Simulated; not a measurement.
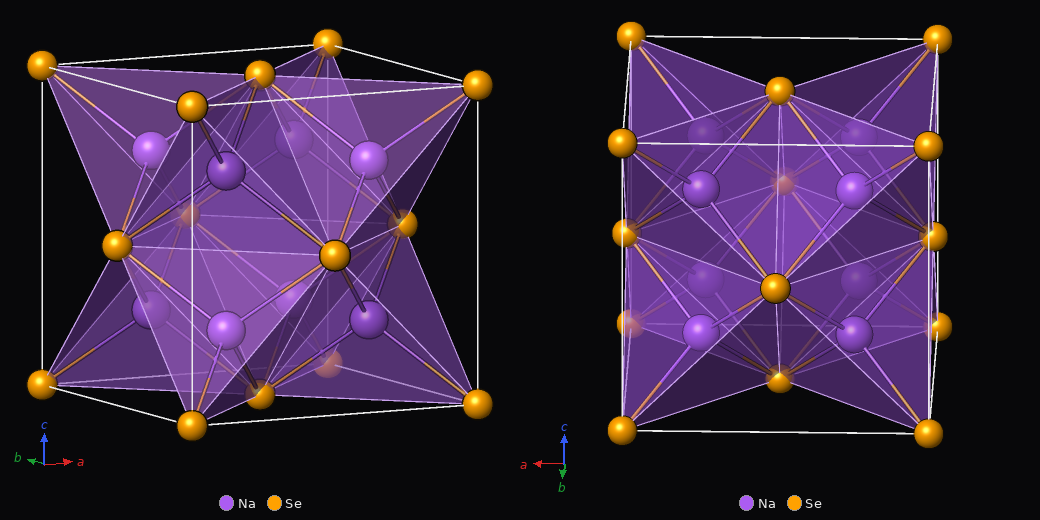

Polyhedra are drawn about Na (bonds: Na–Se below 3.3 Å); other atoms are plain spheres. Two views of the same piece.

System Na₂Se (space group Fm-3m, No. 225); source of the atomic positions: the geometry relaxed with DFT PBE, scalar-relativistic, plane waves, PAW.

What figure surrounds each Na atom, and what does it share with the other drawn polyhedra?

Answer. Na: NaSe4 tetrahedron, sharing edges with six neighbours and corners with 16 neighbours.

How do these polyhedra hang together as a whole?

Answer. They form a three-dimensional framework of corner- and edge-sharing tetrahedra.

The PBE cell relaxation behind this took 15 s (wall time) on one thread of Intel Xeon Platinum 8375C (Ice Lake). Shared host; development build.
